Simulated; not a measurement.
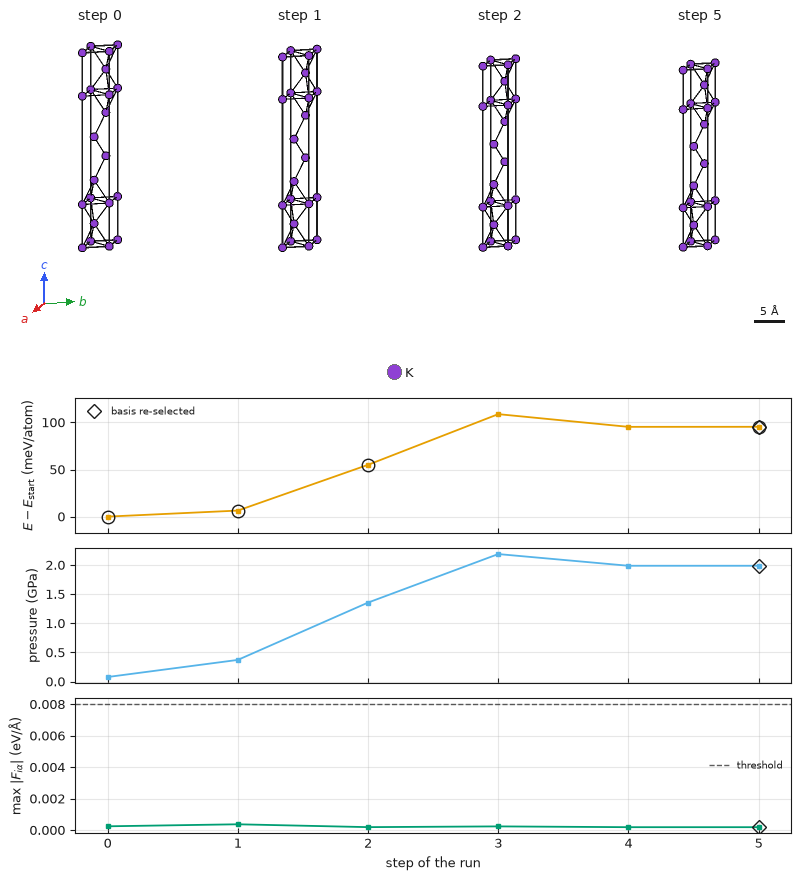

Frames of a relaxation of crystalline K (set up in R-3m), marked on the history of the run. A ball-and-stick model of the conventional cell (3 times the calculation's cell), seen slightly off an axis. Lengths and directions refer to the drawn axes.

Case: relaxed at 2 GPa.

All numbers below come from DFT PBE, scalar-relativistic, plane waves, PAW.

The input:
```yaml
crystal:
  lattice:
    - [2.3446922796, 1.3537087188, 11.4081013781]
    - [-2.3446922796, 1.3537087188, 11.4081013781]
    - [0.0, -2.7074174376, 11.408101378]
  atoms:
    - { symbol: K, position: [0.0, 0.0, 0.0] }
    - { symbol: K, position: [0.7777896043, 0.7777896043, 0.7777896043] }
    - { symbol: K, position: [0.2222103957, 0.2222103957, 0.2222103957] }
basis:
  ecutwfc: 420
kpoints:
  mp_grid: { grid: [12, 12, 12] }
hamiltonian:
  xc: pbe
scf:
  occupations: { method: gaussian, width: 0.1 }
output:
  forces: true
  stress: true
  eigenvalues: true
relax:
  adjacent_minimum: "off"
  f_tol: 0.008
  max_steps: 50
  cell: { stress_tol: 0.08, p_target: 2.0 }
```

Run as
```bash
dft run input.yaml --threads 1 --pin off --max-ram 1331MiB --backend cpu --events-out ev --progress --plain --runs-dir out
```

### Describe the path.

Over 4 accepted moves (5 points after the start) the energy rises by 95.4 meV per atom. With the target pressure of 2 GPa, the enthalpy E + pV changes by −132 meV per atom. The largest force component goes from 0.00024 to 0.00019 eV/Å. Pressure: 0.08 GPa at the start and 1.99 GPa at the end. At 1 point the geometry stayed and the basis and grid were re-selected for the new cell (energy shift of 0.1 meV per atom at most each time). No atom moves by more than 0.005 Å relative to the cell. The drawn cell changes as follows: a = b 4.689 → 4.257 Å (−9.2 %), c 34.224 → 31.083 Å (−9.2 %); the volume changes by −25.2 %. Some distances before and after: K1–K1 4.689 → 4.257 Å, K1–K2 4.668 → 4.238 Å. The space group stays R-3m (No. 166). Energy changes below include the shifts from bases selected anew. From step 0 to 1: volume −6.5 %, energy +6.4 meV per atom. From step 1 to 2: volume −14.2 %, energy +48.6 meV per atom. From step 2 to 5: volume −6.7 %, energy +40.4 meV per atom.

Timing: the run behind this (3 atoms in its input) needed 58 s of wall time on one thread (processor not recorded). The program was a development build.
